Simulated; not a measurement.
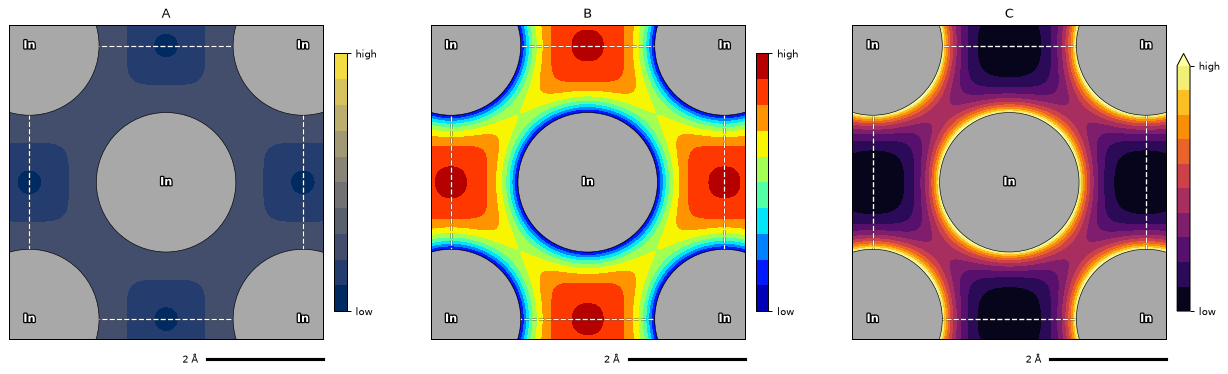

In: 3 fields on the (001) plane of the conventional cell, with unlabelled colour scales. Grey discs cover the atomic cores.

Space group Fm-3m; computed without spin polarisation.

Method: DFT PBE+D3(BJ), scalar-relativistic, plane waves, PAW.

The panels show electron localisation function, electrostatic potential energy of an electron and valence pseudo-density in some order. Assign them.

Answer. Panel A: electron localisation function. Panel B: electrostatic potential energy of an electron (low next to the atoms, rising into the space between them). Panel C: valence pseudo-density. From the grid: In–In (3.33 Å): the density is about 0.13 e/Å³ at the midpoint; the ELF is about 0.25 at the midpoint; no shared electron pair shows on this line.

Run time: the PBE+D3(BJ) cell relaxation behind this took 25 s on one thread (processor not recorded). Launch command: `dft run input.yaml --threads 1 --pin off --max-ram 2560MiB --backend cpu --events-out ev --progress --plain --runs-dir out`. The program was a development build.
